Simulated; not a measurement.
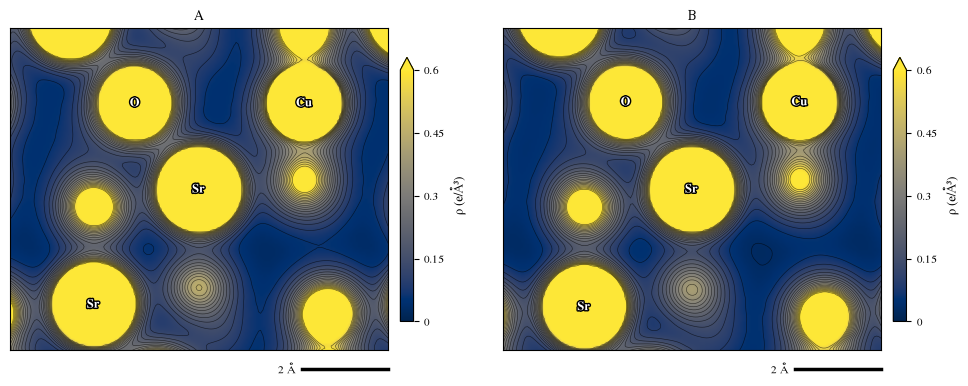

Sr$_{2}$CuO$_{3}$. The valence electron density of two cells that differ in size and shape, on the (111) plane of each (indices in the axes of the calculation cell), at one length scale and on one colour scale; one has 13.8 and the other 14.6 Å³ an atom.

Space group Immm; computed without spin polarisation.

Level of theory: DFT PBEsol, scalar-relativistic, plane waves, PAW.

Core electrons are frozen (PAW), and the valence fields are smoothed inside the atomic spheres.

The larger cell:

```xyz
6
Lattice="-3.5354 3.9459 0.0000 1.7677 -1.9730 6.2823 3.5354 0.0000 0.0000" Properties=species:S:1:pos:R:3 pbc="T T T"
Sr    1.7677    0.0000    1.8402
Sr    0.0000    1.9730    4.4422
Cu    0.0000    1.9730    0.0000
O     1.7677    0.0000    4.3474
O     0.0000    1.9730    1.9350
O     0.0000    0.0000    0.0000
```

The smaller cell: a = 5.182 Å, b = 6.714 Å, c = 3.436 Å, α = 75.18°, β = 131.53°, γ = 112.70°.

> Which is the denser cell? Describe the effect of the change.

Panel A is the smaller cell, by 6 % in volume. From the larger cell to the smaller, one Sr–O contact goes from 2.55 to 2.50 Å, and the density at its midpoint from 0.24 to 0.27 e/Å³; the pressure goes from −2.9 to 3.4 GPa.

Of two timed runs behind this (PBEsol fixed-volume relaxation; inputs of 6 atoms), the shorter needed 65 s of wall time and the longer 87 s, on 2 threads of AMD EPYC 9R45 (Zen 5). Launch command: `dft run input.yaml --threads 2 --pin off --max-ram 5120MiB --backend cpu --events-out ev --progress --plain --runs-dir out`. The hosts were shared, and the program was a development build.
